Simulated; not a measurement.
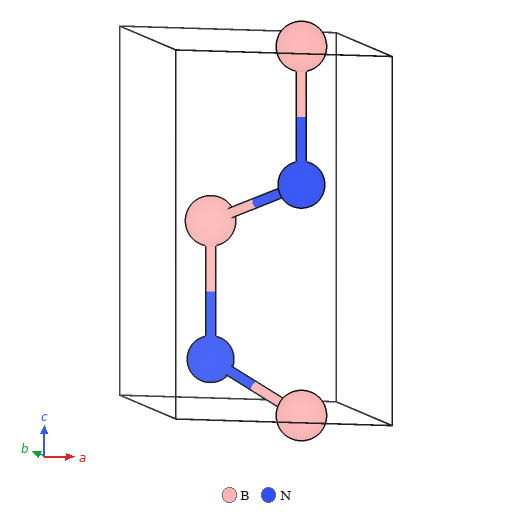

System: BN, space group P6_3mc (No. 186). The picture shows the cell.

Structure:
```yaml
crystal:
  lattice:
    - [2.54397, 0.00000, 0.00000]
    - [-1.27198, 2.20314, 0.00000]
    - [0.00000, 0.00000, 4.20774]
  atoms:
    - { symbol: B, position: [0.66667, 0.33333, 0.99980] }
    - { symbol: B, position: [0.33333, 0.66667, 0.49980] }
    - { symbol: N, position: [0.66667, 0.33333, 0.62520] }
    - { symbol: N, position: [0.33333, 0.66667, 0.12520] }
```

Computed with an electronic-structure code: one atom of a crystal moved along a line, all else fixed, by plane-wave density functional theory with PAW datasets, free energies less that of the undisturbed cell; scalar-relativistic. Level: r2SCAN, no spin polarisation.

| setting | value |
| --- | --- |
| wave cutoff | 500 eV |
| k mesh | 12×12×6 |
| occupations | Gaussian |
| smearing width | 0.05 eV |
| k shift | (0, 0, 0) (mesh steps) |
| start | relaxed |
| moved atom | 1 |
| direction | (0.7071, 0.7071, 0) (Cartesian unit vector) |

Predict the energy change and force along the direction (sum over moved atoms) against displacement. The displacement takes the values −0.30, −0.20, −0.10, 0.00, 0.10, 0.20, 0.25, 0.30 Å.

The energy rises on both sides of the starting structure, which is therefore the lowest of these points. The energy change is 0.90 eV/cell at displacement −0.30 Å and 1.38 eV/cell at 0.30 Å; the lowest computed point is at displacement 0.00 Å (0.00 eV/cell), and no other minimum shows. The force along the direction (sum over moved atoms) falls from 5.2 eV/Å at displacement −0.30 Å to −10.1 eV/Å at 0.30 Å, and changes sign near 0.00 Å. The harmonic force constant k (E = k x²/2 near the start) is 25.2 eV/Å².

```csv
displacement (Å),energy change (eV/cell),force along the direction (sum over moved atoms) (eV/Å)
-0.30,0.90,5.2
-0.20,0.44,4.0
-0.10,0.12,2.3
0.00,0.00,0.0
0.10,0.13,-2.8
0.20,0.57,-6.1
0.25,0.92,-8.0
0.30,1.38,-10.1
```

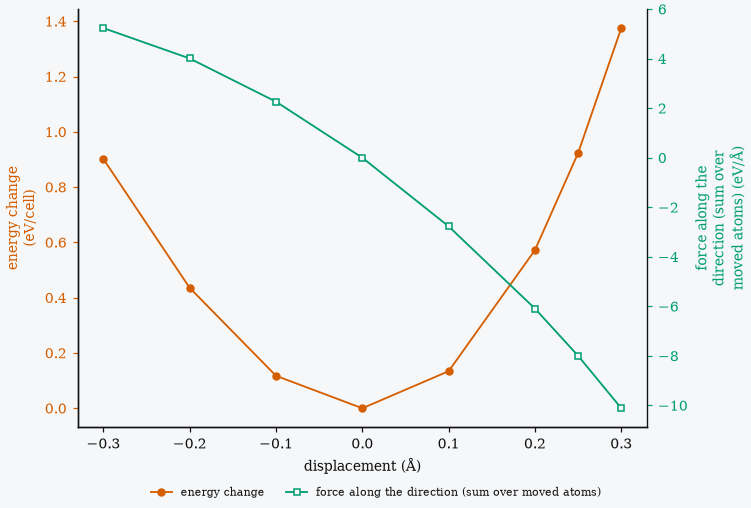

Timing: 8 of the runs behind this (r2SCAN single point; inputs of 4 atoms) took 6.4 to 28 s of wall time each (median 26 s), on one thread of Arm Neoverse V2. Launch command: `dft run input.yaml --threads 1 --pin off --max-ram 2560MiB --backend cpu --events-out ev --progress --plain --runs-dir out`. The hosts were shared, so the times are rough. The program was a development build.
